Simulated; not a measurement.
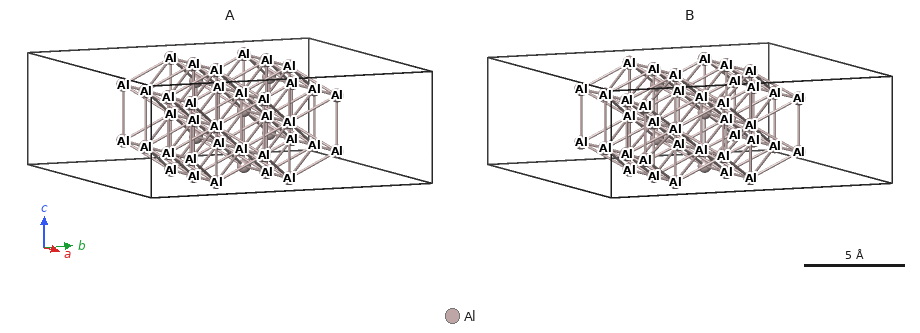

Two geometries of a wire of composition Al, drawn at one scale. One is the start of a relaxation, the other its converged end. A ball-and-stick model of the 2 repeat of the cell, with the vacuum cut short (origin shifted), seen slightly off an axis.

Theory: DFT PBEsol, scalar-relativistic, plane waves, PAW. Settings: plane-wave cutoff 420 eV; k-point mesh 1 × 1 × 19; occupations gaussian; smearing width 0.05 eV; no spin polarisation; cell relaxed at fixed a, b, alpha, beta, gamma; force threshold 0.02 eV/Å; at most 45 steps.

### Which of the two is the end point?

Structure B is the relaxed one. Case: wire along [1 1 0], 18 atoms a period. The largest moves relative to the centre of the atoms, 0.30 Å, are those of Al atoms. Along the periodic axis the drawn cell goes c 5.679 → 5.431 Å (−4.4 %). Among the contacts that change: Al–Al 2.839 → 2.693 Å, Al–Al 2.839 → 2.716 Å, Al–Al 2.839 → 2.754 Å, Al–Al 2.839 → 2.791 Å. Bond angles that change, for instance: Al–Al–Al 60.0° → 62.9°. Over 4 accepted moves (6 points after the start) the energy falls by 0.606 eV per cell of the calculation. The largest force component goes from 0.41 to 0.004 eV/Å. The line search rejected the trial step at point 3 of the run, counted from 0. The SCF was repeated once at an unchanged geometry on a basis and grid sized afresh for the cell, which shifted the energy by 3.0 meV per cell of the calculation at most.

Run time: the PBEsol cell relaxation behind this (18 atoms in its input) took 4.9 min on 4 threads of Intel Xeon at 2.5 GHz (Skylake/Cascade Lake), with a peak memory of 1.6 GiB. Command: `dft run input.yaml --threads 4 --pin off --max-ram 11264MiB --backend cpu --events-out ev --progress --plain --runs-dir out`. The host was shared with other jobs. The program was a development build.
